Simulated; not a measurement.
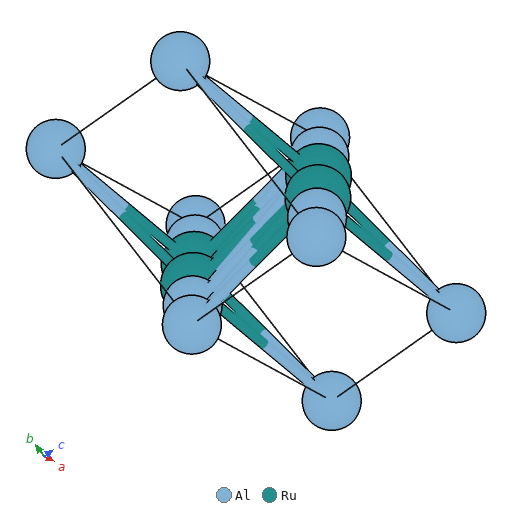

System: a slab cut from Al₃Ru₂ (slab content Al₆Ru₄), space group I4/mmm (No. 139). The picture shows the bulk cell.

Starting cell:
```xyz
5
Lattice="-1.5508 1.5508 7.1798 1.5508 -1.5508 7.1798 1.5508 1.5508 -7.1798" Properties=species:S:1:pos:R:3 pbc="T T T"
Al    0.0000    0.0000    0.0000
Al    0.0000    0.0000   11.5754
Al    0.0000    0.0000    2.7842
Ru    0.0000    0.0000    8.7018
Ru    0.0000    0.0000    5.6578
```

Input of one of the runs behind the figure:
```
crystal:
  lattice:
    - [3.1015629153, 0.0, 0.0]
    - [0.0, 3.1015629153, 0.0]
    - [0.0, 0.0, 27.7482470108]
  atoms:
    - { symbol: Al, position: [0.5, 0.5, 0.2702873445] }
    - { symbol: Ru, position: [0.0, 0.0, 0.3157793528] }
    - { symbol: Al, position: [0.5, 0.5, 0.3706262716] }
    - { symbol: Ru, position: [0.0, 0.0, 0.4254731904] }
    - { symbol: Al, position: [0.5, 0.5, 0.4709651987] }
    - { symbol: Al, position: [0.0, 0.0, 0.5290348013] }
    - { symbol: Ru, position: [0.5, 0.5, 0.5745268096] }
    - { symbol: Al, position: [0.0, 0.0, 0.6293737284] }
    - { symbol: Ru, position: [0.5, 0.5, 0.6842206472] }
    - { symbol: Al, position: [0.0, 0.0, 0.7297126555] }
basis:
  ecutwfc: 420
kpoints:
  mp_grid: { grid: [11, 11, 1] }
hamiltonian:
  xc: pbe
scf:
  occupations: { method: gaussian, width: 0.1 }
output:
  forces: true
  eigenvalues: true
  write_density: true
  write_potential: true
  elf: true
  volumetric_format: npy
relax:
  adjacent_minimum: "off"
  f_tol: 0.02
  max_steps: 60
efield:
  axis: 3
  dipole_correction: true
  ramp_width: 0.04
```

Launched with:
```bash
dft run input.yaml --threads 1 --pin off --max-ram 2560MiB --backend cpu --events-out ev --progress --plain --runs-dir out
```

Method: spacing and rumpling of the atomic planes of a slab cut from the relaxed bulk cell along the Miller plane (conventional indices), bottom to top, after all atoms relax, plane waves with PAW datasets, Γ-centred k mesh. Level: PBE, no spin polarisation.

```csv
setting,value
space group in which the indices count,139
Miller index h,0
Miller index k,0
Miller index l,1
top plane,Al
bottom plane,Al
planes,10
surface cell,"(1, 1)"
slab thickness as cut,12.75 Å
vacuum,15 Å
surface area,9.62 Å²
surface a,3.102 Å
surface b,3.102 Å
surface angle,90 °
slab atoms,10
wave cutoff,420 eV
k mesh,11×11×1
occupations,Gaussian
smearing width,0.1 eV
boundary,dipole corrected
```

What does the calculation give for the spacing change of each pair of planes? The cases: 1–2; 2–3; 3–4; 4–5; 5–6; 6–7; 7–8; 8–9; 9–10.

The least value, −0.085 Å, is that of 1–2 and 9–10, and the largest, 0.044 Å, that of 2–3 and 8–9. In rising order: 1–2 (−0.085), 9–10 (−0.085), 5–6 (−0.036), 3–4 (−0.026), 7–8 (−0.026), 4–5 (0.011), 6–7 (0.011), 2–3 (0.044), 8–9 (0.044), in Å. The spacing to next, in Å, is 1.177 for 1–2, 1.566 for 2–3, 1.496 for 3–4, 1.273 for 4–5, 1.575 for 5–6, 1.273 for 6–7, 1.496 for 7–8, 1.566 for 8–9 and 1.177 for 9–10. The content of the two planes is Al and Ru for 1–2, Ru and Al for 2–3, Al and Ru for 3–4, Ru and Al for 4–5, Al and Al for 5–6, Al and Ru for 6–7, Ru and Al for 7–8, Al and Ru for 8–9 and Ru and Al for 9–10.

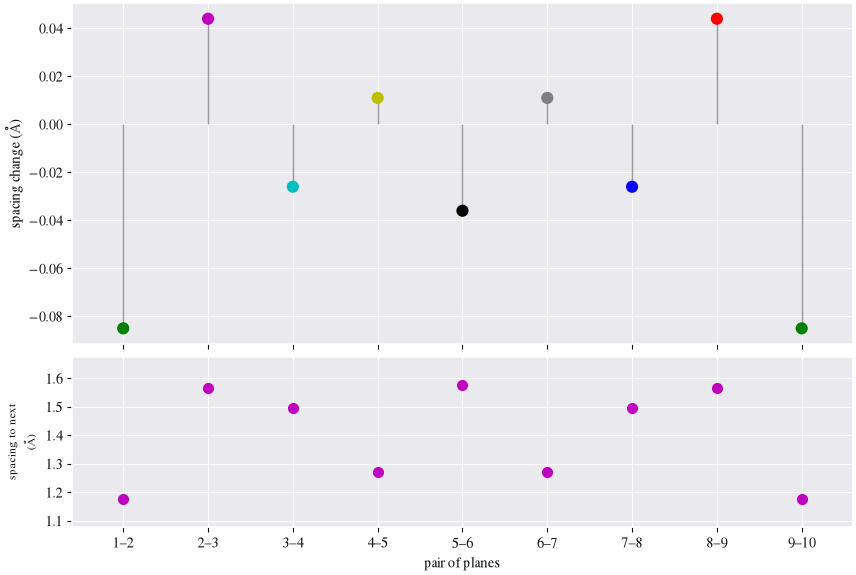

Note: k mesh lowers the symmetry; xc potential rough in thin density.

Wall times, where recorded: PBE single point (2 runs, 5 to 10 atoms), 27 to 55 s each; PBE relaxation (10 atoms), 3 min. They ran on one thread of AMD EPYC 7R43 (Zen 3) or Intel Xeon at 2.5 GHz (Skylake/Cascade Lake). Each time covers all that its run computed. The hosts were shared, and the program was a development build.
